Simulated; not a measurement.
# TlFeSe2: density-of-states calculation (part 1 of 2)

TlFeSe2 (C2/m, 8 atoms in the cell), computed with DFT with HSE06, PAW plane waves, no spin polarisation (unnamed code).

The structure derives from an entry of the Crystallography Open Database. Figures and captions count atoms from 1; the log counts them from 0 in places.

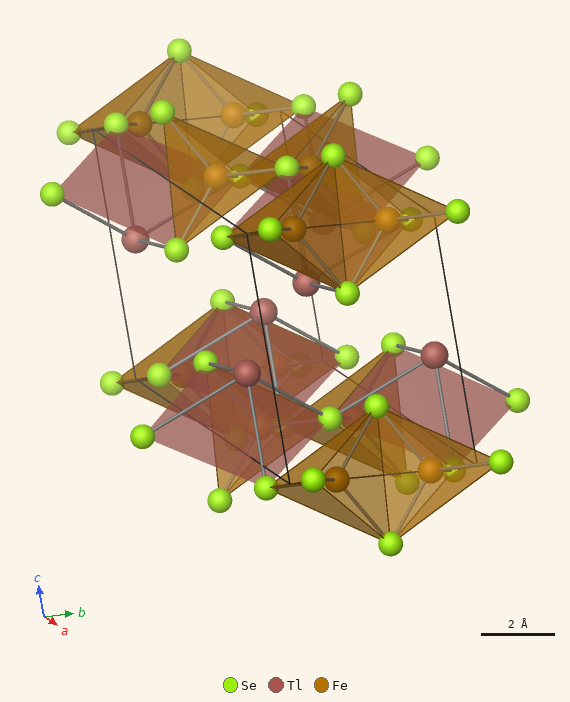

**Figure 1.** The structure as given in the input (polyhedral view of the cell 2 times as large as that of the calculation, set on its symmetry axes, seen slightly off an axis; polyhedra are completed across the faces of the cell).

Key numbers:

| quantity | value |
| --- | --- |
| outcome | converged |
| space group (tolerance 0.01 Å) | C2/m (12) |
| electrons treated | 122 |
| free energy | −53733.8888 eV |
| Fermi energy | 7.601 eV |
| pressure | −4.77 GPa |
| electronic character | metal |
| largest force (length of the vector) | 2.038 eV/Å |
| hardware | 2 threads of Intel Xeon (Granite Rapids), 64 GiB of memory available, shared host |
| wall time | 86 s (CPU time 2.8 min) |
| peak memory | 2.1 GiB |

Remarks:

The program warns: the exchange loop's threshold is looser than advised for the stress; the SCF threshold is looser than advised for the printed stress. The run has no spin polarisation, so a magnetic state may lie lower. Spin–orbit coupling is left out, which matters for Tl. The k-point mesh may be coarse for a cell of this size, so the results may not be converged.

Input:
```yaml
crystal:
  lattice:
    - [0.0, 5.548392, 0.0]
    - [6.050173, -2.774196, 0.0]
    - [3.391937, 0.0, -6.335233]
  atoms:
    - { symbol: Se, position: [0.5357, 0.0714, 0.7101] }
    - { symbol: Se, position: [0.4643, 0.9286, 0.2899] }
    - { symbol: Tl, position: [0.1752, 0.3504, 0.3686] }
    - { symbol: Tl, position: [0.8248, 0.6496, 0.6314] }
    - { symbol: Fe, position: [0.2493, 0.0, 0.0] }
    - { symbol: Fe, position: [0.7507, 0.0, 0.0] }
    - { symbol: Se, position: [0.1783, 0.3566, 0.9093] }
    - { symbol: Se, position: [0.8217, 0.6434, 0.0907] }
  symmetry: { tolerance: 0.0003 }
kpoints:
  mp_grid: { grid: [2, 2, 2], shift: [0, 0, 0] }
magnetization:
  spin_polarized: false
scf:
  occupations: { method: fermi_dirac }
hamiltonian:
  pseudopotentials: { kind: paw }
  xc: hse06
basis:
  ecutwfc: 420
  fft_grid_basis: typed
output:
  forces: true
  stress: true
  eigenvalues: true
  bader: true
  populations: true
  elf: true
  write_potential: true
  volumetric_format: npy
  dos:
    e_range: [-12, 8]
    de: 0.05
    projected: { site_lists: { Fe: [Fe], Se: [Se], Tl: [Tl] } }
    method: { smearing: { sigma: 0.1, scheme: gaussian } }
  write_density: true
```

Launch command:
```bash
dft run input.yaml --threads 2 --pin off --max-ram 5120MiB --backend cpu --events-out ev --progress --plain --runs-dir out
```

What the program printed:
```
Warning: output.stress: scf.convergence.dr2_threshold = 1e-7 eV (the SCF's general default) is looser than the 8e-10 eV advised for a printed stress (1e-10 eV for each atom of the cell: 8). What an SCF threshold leaves in a stress goes as its square root, and in the free energy as the threshold itself, and one threshold admits the most on a small cell: of the crystals measured, under no hybrid functional and no lock of the moments, on runs that ended without the residual-converged pass, on stresses that held no estimate of that error, the worst erred by over 100 MPa in a component at 1e-7 eV an atom and by under 5 at 1e-10. Set scf.convergence.dr2_threshold to 8e-10 eV or tighter. The threshold is an SCF's pass mark: one that does not reach it within its budget of iterations ends unconverged, or closes short of it on a stop that the run arms, and scf.convergence.dr2_threshold's page says what that costs each kind of run
Warning: output.stress: scf.exx.energy_threshold = 1e-6 eV is looser than the 8e-8 eV advised for a stress under a hybrid functional (1e-8 eV for each atom of the cell: 8). Every SCF of the exchange loop can meet its threshold on dr2 while the loop round them stops early: no threshold on dr2 bounds what that leaves in the stress. Set scf.exx.energy_threshold to 8e-8 eV or tighter. The threshold is the loop's pass mark: a loop that does not reach it within its budget of cycles ends unconverged, and scf.exx.energy_threshold's page has the law
Engine: dft, x86_64-unknown-linux-gnu
Pseudopotentials: kind: paw
Pseudopotential: Se, paw, valence charge 16, recommended cutoff 420 eV (normal), Se.paw
Pseudopotential: Tl, paw, valence charge 13, recommended cutoff 420 eV (normal), Tl.paw
Pseudopotential: Fe, paw, valence charge 16, recommended cutoff 420 eV (normal), Fe.paw
Functional definition: HSE06
  parameter a = 0.25
  parameter omega = 0.11/bohr
  exchange = pbe_x - a*pbe_x_sr(omega) + a*exact_x_sr(omega)
  correlation = pbe_c
Crystal: 8 atoms, lattice volume = 212.666 Å³
Basis set: ecut = 420 eV, 4157 PW (Γ), exchange–correlation on 80×90×100 points (8 copies of the dense FFT grid, shifted against one another)
Bands: 74, of which v1, the nominal top of the filled ones, is band 61 counted from 1 (60 counted from 0)
Symmetry: 4 space group operations
Space group: C2/m (ITA 12), of the structure as read, at distance tolerance 1.8e-3 Å
k-points: 6 of 8
Non-local potential: Se, projectors of the file, l = 0: 2, l = 1: 2, l = 2: 3, l = 3: 1
Non-local potential: Tl, projectors of the file, l = 0: 2, l = 1: 2, l = 2: 2, l = 3: 1
Non-local potential: Fe, projectors of the file, l = 0: 3, l = 1: 2, l = 2: 3, l = 3: 1
PAW form: soft (Blöchl's): semilocal exchange-correlation on the pseudo side does not see the compensation charge
PAW frozen core: Se, regenerated for the run's functional, and the local potential with it (the file was generated under x = pbe(κ = 0.804, μ = 0.2195149727645171), c = pbe(β = 0.06672455060314922))
PAW frozen core: Tl, regenerated for the run's functional, and the local potential with it (the file was generated under x = pbe(κ = 0.804, μ = 0.2195149727645171), c = pbe(β = 0.06672455060314922))
PAW frozen core: Fe, regenerated for the run's functional, and the local potential with it (the file was generated under x = pbe(κ = 0.804, μ = 0.2195149727645171), c = pbe(β = 0.06672455060314922))
PAW one-centre angular grid: Se, 590 points (default); XC on 64 Gauss nodes
PAW one-centre angular grid: Tl, 590 points (default); XC on 64 Gauss nodes
PAW one-centre angular grid: Fe, 590 points (default); XC on 64 Gauss nodes
Initial density: superposition of atomic densities (neutral atoms: chi_scale 0, normalization atom), corrected by the library's trained network
Initial wavefunctions: pseudopotential atomic-orbital guess
Functional: x = pbe(κ = 0.804, μ = 0.2195149727645171), c = pbe(β = 0.06672455060314922), warm-up for x = pbe(κ = 0.804, μ = 0.2195149727645171) + 0.25 (exact − pbe) at short range (hse, ω = 0.20786987370883472 Å⁻¹), c = pbe(β = 0.06672455060314922); HSE06 as pw.x's `hse` composes it (authors' and Libxc's form: `xc: wpbeh`)
SCF iter   1: F=—  HF=-53727.273456 eV  |F-HF|=—  |Δ(HF+E_count)|=         —  Δρ=2.64e-3  dr2=1.30e-2  ethr=1.77e-3  ⟨swp⟩=7.0  Hψ=1755  notcnv=0
preconditioner: auto → Kerker (q_TF=auto, 2.487 Å⁻¹)  [metal: Δε(μ)=0.116 eV  Ē_g=9.321 eV  σ=0.100 eV  W_gap=0.28  n_scr=52 (ndim 8)  ℏωp=20.7 eV  f_vac=0.020  D(μ)=7.31/eV (n_scr^D=52)]
SCF iter   2: F=—  HF=-53727.272585 eV  |F-HF|=—  |Δ(HF+E_count)|=   8.71e-4  Δρ=1.11e-3  dr2=3.88e-3  ethr=1.07e-5  ⟨swp⟩=3.0  Hψ=977  notcnv=0
SCF iter   3: F=—  HF=-53727.272704 eV  |F-HF|=—  |Δ(HF+E_count)|=   1.19e-4  Δρ=8.90e-4  dr2=1.82e-3  ethr=3.18e-6  ⟨swp⟩=2.8  Hψ=852  notcnv=0
SCF iter   4: F=—  HF=-53727.273136 eV  |F-HF|=—  |Δ(HF+E_count)|=   4.32e-4  Δρ=1.69e-3  dr2=7.30e-3  ethr=1.49e-6  ⟨swp⟩=4.0  Hψ=1039  notcnv=0  recentre
SCF iter   5: F=—  HF=-53727.272683 eV  |F-HF|=—  |Δ(HF+E_count)|=   4.52e-4  Δρ=4.02e-4  dr2=4.52e-4  ethr=1.49e-6  ⟨swp⟩=4.0  Hψ=936  notcnv=0
SCF iter   6: F=—  HF=-53727.272729 eV  |F-HF|=—  |Δ(HF+E_count)|=   4.58e-5  Δρ=1.56e-4  dr2=8.58e-5  ethr=3.70e-7  ⟨swp⟩=3.0  Hψ=847  notcnv=0
SCF iter   7: F=—  HF=-53727.272725 eV  |F-HF|=—  |Δ(HF+E_count)|=   3.89e-6  Δρ=5.38e-5  dr2=1.32e-5  ethr=7.03e-8  ⟨swp⟩=3.8  Hψ=993  notcnv=0
SCF iter   8: F=—  HF=-53727.272729 eV  |F-HF|=—  |Δ(HF+E_count)|=   3.56e-6  Δρ=6.74e-5  dr2=1.06e-5  ethr=1.08e-8  ⟨swp⟩=4.0  Hψ=1093  notcnv=0
SCF iter   9: F=—  HF=-53727.272728 eV  |F-HF|=—  |Δ(HF+E_count)|=   1.14e-6  Δρ=2.31e-5  dr2=1.25e-6  ethr=8.66e-9  ⟨swp⟩=3.0  Hψ=848  notcnv=0
SCF iter  10: F=—  HF=-53727.272728 eV  |F-HF|=—  |Δ(HF+E_count)|=   1.57e-8  Δρ=2.14e-5  dr2=1.26e-6  ethr=1.02e-9  ⟨swp⟩=4.0  Hψ=1191  notcnv=0
SCF iter  11: F=—  HF=-53727.272728 eV  |F-HF|=—  |Δ(HF+E_count)|=   4.32e-8  Δρ=1.74e-5  dr2=7.67e-7  ethr=1.02e-9  ⟨swp⟩=2.0  Hψ=835  notcnv=0
SCF iter  12: F=—  HF=-53727.272728 eV  |F-HF|=—  |Δ(HF+E_count)|=   6.17e-8  Δρ=2.63e-5  dr2=1.63e-6  ethr=6.28e-10  ⟨swp⟩=4.0  Hψ=981  notcnv=0
iter 13 solved again at ethr=6.22e-11 eV; its pass at ethr=6.28e-10 eV (dr2=7.59e-8 eV) is discarded
SCF iter  13: F=—  HF=-53727.272728 eV  |F-HF|=—  |Δ(HF+E_count)|=   1.14e-7  Δρ=4.99e-6  dr2=5.98e-8  ethr=6.22e-11  ⟨swp⟩=4.0  Hψ=1749  notcnv=0
eigensolver tolerance schedule: the retry pair's looser diagonalisation over-reported the residual by 0.27 of it (diagonalisation noise at 0.31 of the residual, at the tolerance the schedule requests for it); recorded, not acted on — ethr = c·dr2/N_el stays at c = 1.0e-1
SCF iter  14: F=—  HF=-53727.272728 eV  |F-HF|=—  |Δ(HF+E_count)|=   1.51e-9  Δρ=6.55e-7  dr2=9.07e-10  ethr=4.90e-11  ⟨swp⟩=2.8  Hψ=844  notcnv=0
SCF iter  15: F=—  HF=-53727.272728 eV  |F-HF|=—  |Δ(HF+E_count)|=  6.11e-10  Δρ=6.42e-7  dr2=9.86e-10  ethr=3.00e-12 (applied; sched 1.00e-12)  ⟨swp⟩=4.0  Hψ=1013  notcnv=0
SCF iter  16: F=-53727.272728 eV  HF=-53727.272728 eV  |F-HF|=1.46e-11  |Δ(HF+E_count)|=  2.91e-11  Δρ=1.53e-7  dr2=6.16e-11  ethr=2.45e-12 (applied; sched 1.00e-12)  ⟨swp⟩=2.0  Hψ=835  notcnv=0
SCF 1 converged in 16 iterations: F = -53727.272728 eV  dr2 = 6.16e-11
  greatest PAW one-centre occupation: 1.000 electrons in one spin orbital (limit 2), on the Fe atom at site 5 (counted from 0), in its partial waves of l = 1
Initial density: handed on by an earlier stage of this run
Initial wavefunctions: those handed on with the density
Functional: x = pbe(κ = 0.804, μ = 0.2195149727645171) + 0.25 (exact − pbe) at short range (hse, ω = 0.20786987370883472 Å⁻¹), c = pbe(β = 0.06672455060314922); HSE06 as pw.x's `hse` composes it (authors' and Libxc's form: `xc: wpbeh`)
Exchange kernel: α = 0.2500, screened, ω = 0.2079 Å⁻¹, Wigner–Seitz truncation, v(0) = 981.8266 eV·Å³, q-mesh 2×2×2, nearest image of the exchange supercell L = 11.10 Å, pair-density grid 36×36×45, without the augmentation charges, whose exchange is taken in its separable form by FFT convolution over the k-point mesh (the finest that the files' search goes to), smooth part of the exact exchange by density-matrix convolution
Frozen-core exchange: fock
iter 1 solved again at ethr=1.59e-4 eV; its pass at ethr=1.00e-1 eV (dr2=1.94e-1 eV) is discarded
SCF iter   1: F=—  HF=-53733.114483 eV  |F-HF|=—  |Δ(HF+E_count)|=         —  Δρ=1.01e-2  dr2=2.68e-1  ethr=1.59e-4  ⟨swp⟩=4.8  Hψ=2111  notcnv=0
preconditioner: auto → Kerker (q_TF=auto, 2.487 Å⁻¹)  [metal: Δε(μ)=0.201 eV  Ē_g=10.778 eV  σ=0.100 eV  W_gap=0.45  n_scr=52 (ndim 8)  ℏωp=20.7 eV  f_vac=0.016  D(μ)=4.79/eV (n_scr^D=28)]
SCF iter   2: F=—  HF=-53733.142983 eV  |F-HF|=—  |Δ(HF+E_count)|=   2.85e-2  Δρ=7.49e-3  dr2=1.11e-1  ethr=1.57e-4  ⟨swp⟩=3.0  Hψ=855  notcnv=0  defer=1
SCF iter   3: F=—  HF=-53733.228133 eV  |F-HF|=—  |Δ(HF+E_count)|=   8.51e-2  Δρ=1.01e-2  dr2=2.40e-1  ethr=3.90e-5  ⟨swp⟩=4.3  Hψ=1117  notcnv=0
SCF iter   4: F=—  HF=-53733.374787 eV  |F-HF|=—  |Δ(HF+E_count)|=   1.47e-1  Δρ=1.83e-2  dr2=9.27e-1  ethr=3.90e-5  ⟨swp⟩=4.7  Hψ=1175  notcnv=0  recentre
SCF iter   5: F=—  HF=-53733.301378 eV  |F-HF|=—  |Δ(HF+E_count)|=   7.34e-2  Δρ=5.93e-3  dr2=7.56e-2  ethr=3.90e-5  ⟨swp⟩=4.0  Hψ=1058  notcnv=0
SCF iter   6: F=—  HF=-53733.341254 eV  |F-HF|=—  |Δ(HF+E_count)|=   3.99e-2  Δρ=4.40e-3  dr2=3.35e-2  ethr=3.79e-5  ⟨swp⟩=4.7  Hψ=1024  notcnv=0
SCF iter   7: F=—  HF=-53733.346020 eV  |F-HF|=—  |Δ(HF+E_count)|=   4.77e-3  Δρ=3.24e-3  dr2=2.34e-2  ethr=1.47e-5  ⟨swp⟩=2.3  Hψ=826  notcnv=0
SCF iter   8: F=—  HF=-53733.359217 eV  |F-HF|=—  |Δ(HF+E_count)|=   1.32e-2  Δρ=3.37e-3  dr2=3.19e-2  ethr=8.45e-6  ⟨swp⟩=4.0  Hψ=966  notcnv=0
SCF iter   9: F=-53733.365052 eV  HF=-53733.371262 eV  |F-HF|=6.21e-3  |Δ(HF+E_count)|=   1.20e-2  Δρ=3.71e-3  dr2=5.30e-2  ethr=8.45e-6  ⟨swp⟩=4.0  Hψ=994  notcnv=0
SCF iter  10: F=-53733.359444 eV  HF=-53733.368488 eV  |F-HF|=9.04e-3  |Δ(HF+E_count)|=   2.77e-3  Δρ=5.77e-3  dr2=1.42e-1  ethr=6.13e-6  ⟨swp⟩=4.3  Hψ=979  notcnv=0
SCF iter  11: F=-53733.476581 eV  HF=-53733.532150 eV  |F-HF|=5.56e-2  |Δ(HF+E_count)|=   1.64e-1  Δρ=9.58e-3  dr2=2.20e-1  ethr=6.13e-6  ⟨swp⟩=4.8  Hψ=1169  notcnv=0
SCF iter  12: F=-53733.513593 eV  HF=-53733.560440 eV  |F-HF|=4.68e-2  |Δ(HF+E_count)|=   2.83e-2  Δρ=9.26e-3  dr2=1.99e-1  ethr=6.13e-6  ⟨swp⟩=3.0  Hψ=829  notcnv=0
SCF iter  13: F=-53733.492328 eV  HF=-53733.620898 eV  |F-HF|=1.29e-1  |Δ(HF+E_count)|=   6.05e-2  Δρ=1.16e-2  dr2=2.73e-1  ethr=6.13e-6  ⟨swp⟩=5.0  Hψ=1145  notcnv=0
SCF iter  14: F=-53733.588817 eV  HF=-53733.667389 eV  |F-HF|=7.86e-2  |Δ(HF+E_count)|=   4.65e-2  Δρ=8.01e-3  dr2=1.83e-1  ethr=6.13e-6  ⟨swp⟩=4.0  Hψ=1144  notcnv=0
SCF iter  15: F=-53733.637118 eV  HF=-53733.731150 eV  |F-HF|=9.40e-2  |Δ(HF+E_count)|=   6.38e-2  Δρ=9.24e-3  dr2=1.97e-1  ethr=6.13e-6  ⟨swp⟩=4.8  Hψ=1239  notcnv=0
SCF iter  16: F=-53733.790814 eV  HF=-53733.828126 eV  |F-HF|=3.73e-2  |Δ(HF+E_count)|=   9.70e-2  Δρ=7.98e-3  dr2=8.42e-2  ethr=6.13e-6  ⟨swp⟩=4.5  Hψ=1073  notcnv=0
SCF iter  17: F=-53733.841470 eV  HF=-53733.883498 eV  |F-HF|=4.20e-2  |Δ(HF+E_count)|=   5.54e-2  Δρ=5.58e-3  dr2=6.09e-2  ethr=6.13e-6  ⟨swp⟩=4.8  Hψ=1137  notcnv=0
SCF iter  18: F=-53733.733892 eV  HF=-53733.910837 eV  |F-HF|=1.77e-1  |Δ(HF+E_count)|=   2.73e-2  Δρ=7.90e-3  dr2=1.83e-1  ethr=6.13e-6  ⟨swp⟩=4.7  Hψ=1141  notcnv=0  recentre
SCF iter  19: F=-53733.613561 eV  HF=-53733.934563 eV  |F-HF|=3.21e-1  |Δ(HF+E_count)|=   2.37e-2  Δρ=1.24e-2  dr2=3.24e-1  ethr=6.13e-6  ⟨swp⟩=5.0  Hψ=1324  notcnv=0  recentre
SCF iter  20: F=-53733.890446 eV  HF=-53733.894341 eV  |F-HF|=3.89e-3  |Δ(HF+E_count)|=   4.02e-2  Δρ=1.65e-3  dr2=4.52e-3  ethr=6.13e-6  ⟨swp⟩=5.0  Hψ=1188  notcnv=0
SCF iter  21: F=-53733.894214 eV  HF=-53733.894714 eV  |F-HF|=5.01e-4  |Δ(HF+E_count)|=   3.74e-4  Δρ=5.73e-4  dr2=6.92e-4  ethr=2.78e-6  ⟨swp⟩=4.0  Hψ=991  notcnv=0
SCF 2 stopped early in 21 iterations: F = -53733.894214 eV  dr2 = 6.92e-4
  Residual-converged pass: ⟨swp⟩=4.5  Hψ=1682  notcnv=0  max |occ|·‖R‖ = 6.5e-6 eV (tolerance 6.7e-6 eV)  dr2=7.05e-4  dr2_onsite=1.01e-4  max |Δocc| = 1.0e-7
  greatest PAW one-centre occupation: 1.002 electrons in one spin orbital (limit 2), on the Fe atom at site 4 (counted from 0), in its partial waves of l = 1
hybrid outer 1: dexx = +3.426e0 eV, tail = 1.58e-2 eV
Exchange kernel: α = 0.2500, screened, ω = 0.2079 Å⁻¹, Wigner–Seitz truncation, v(0) = 981.8266 eV·Å³, q-mesh 2×2×2, nearest image of the exchange supercell L = 11.10 Å, pair-density grid 36×36×45, without the augmentation charges, whose exchange is taken in its separable form by FFT convolution over the k-point mesh (the finest that the files' search goes to), smooth part of the exact exchange by density-matrix convolution
Frozen-core exchange: fock
```
